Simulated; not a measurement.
```xyz
5
Lattice="4.0050 0.0000 0.0000 -2.0025 3.4684 0.0000 0.0000 0.0000 21.4466" Properties=species:S:1:pos:R:3 pbc="T T T"
As    0.0000    0.0000    4.0000
Al    0.0000    2.3123    4.8175
As    0.0000    2.3123    7.4641
Al    2.0025    1.1561    8.0465
H     2.2250    0.7708   10.5466
```

A point of a scan over the structure, not its minimum; not relaxed (largest force 1.7 eV/Å); PAW files of the earlier set (soft_1); spin-polarised.

Computed with DFT PBE+D3(BJ), scalar-relativistic, plane waves, PAW.

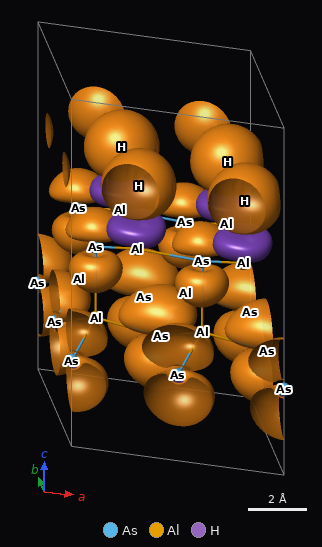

Al₂As₂H (slab). Isosurfaces of the spin density at +0.008 (orange) and −0.008 e/Å³ (purple), seen at an oblique angle. Sticks mark near contacts.

The density is the valence pseudo-density of a PAW calculation; it isn't the true density close to the nuclei.

Which atoms carry the moments, and with what signs?

Answer. The largest spin moments sit on H: +0.4 μB in one cell of 5 atoms, with smaller moments on other sites: As (up to +0.17 μB): with much of the spin spread outside that site. The cell of the calculation (5 atoms) carries 1.0 μB of net spin moment.

Time and hardware: a run of the PBE+D3(BJ) single point behind this (5 atoms in its input) took 3.8 min of wall time on one thread of Arm Neoverse N1, with a peak memory of 0.73 GiB. The host was shared with other jobs. The program was a development build.
